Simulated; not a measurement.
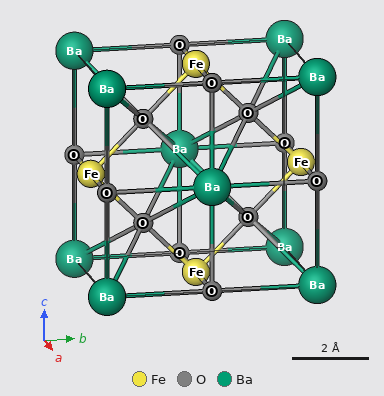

Ball-and-stick drawing of the structure, looking slightly off an axis. Thin lines show the cell (the run's own, in a reduced setting), with boundary atoms drawn in all their periodic places.

```cif
data_structure
_symmetry_space_group_name_H-M 'P 1'
_symmetry_Int_Tables_number 1
_cell_length_a 4.0106
_cell_length_b 5.6718
_cell_length_c 5.6718
_cell_angle_alpha 90.000
_cell_angle_beta 90.000
_cell_angle_gamma 90.000
_cell_volume 129.02
loop_
_atom_site_label
_atom_site_type_symbol
_atom_site_fract_x
_atom_site_fract_y
_atom_site_fract_z
_atom_site_occupancy
Fe1 Fe 0.50000 0.00000 0.50000 1
Fe2 Fe 0.50000 0.50000 0.00000 1
O1 O 0.50000 0.25000 0.25000 1
O2 O 0.50000 0.75000 0.75000 1
O3 O 0.50000 0.25000 0.75000 1
O4 O 0.50000 0.75000 0.25000 1
O5 O 0.00000 0.00000 0.50000 1
O6 O 0.00000 0.50000 0.00000 1
Ba1 Ba 0.00000 0.00000 0.00000 1
Ba2 Ba 0.00000 0.50000 0.50000 1
```

Calculation details: unnamed code, DFT, PAW plane waves, r2SCAN; a plane-wave cutoff of 500 eV, k-points about 0.37 Å⁻¹ apart, Fermi-Dirac smearing of 0.1 eV, collinear spins.

### Where do the moments sit, and how are they aligned?

In the lowest state found: ferromagnetic (within this cell). Site moments: 2 Fe +3.4 μB. The net spin moment of the whole cell is 8.1 μB, including what lies between the atoms and on sites without an arrow.

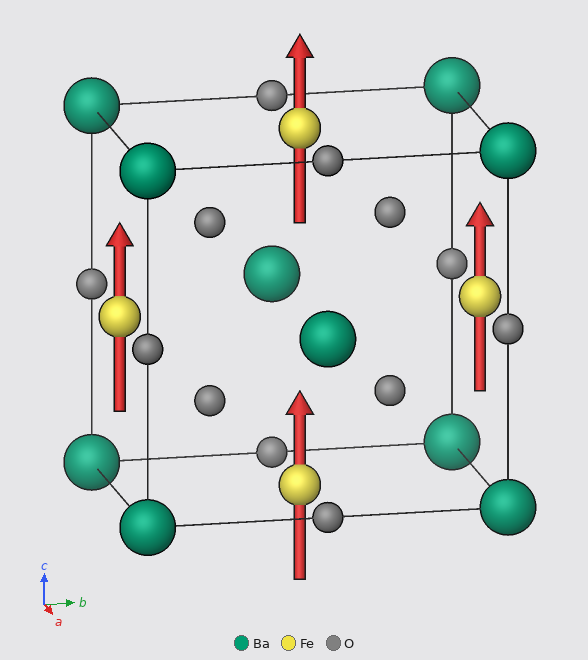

Arrows are the site magnetic moments above 0.25 μB (those induced on non-metal atoms are left out); longer means larger, and red and blue are up and down (without spin-orbit coupling the axis itself is arbitrary).

Provenance: a structure as deposited in the Crystallography Open Database, scaled to 99.3 % of the listed volume; not relaxed. It was the input of a calculation with the program.

At this level of theory the cell isn't at rest (stretched, at -7 GPa), so its distances can differ from those at equilibrium, the more so the softer the solid, and its magnetic state may change on relaxation.

Run time: the run behind this (10 atoms in its input) needed 62 s (wall time) on 2 threads (processor not recorded). The program was a development build.
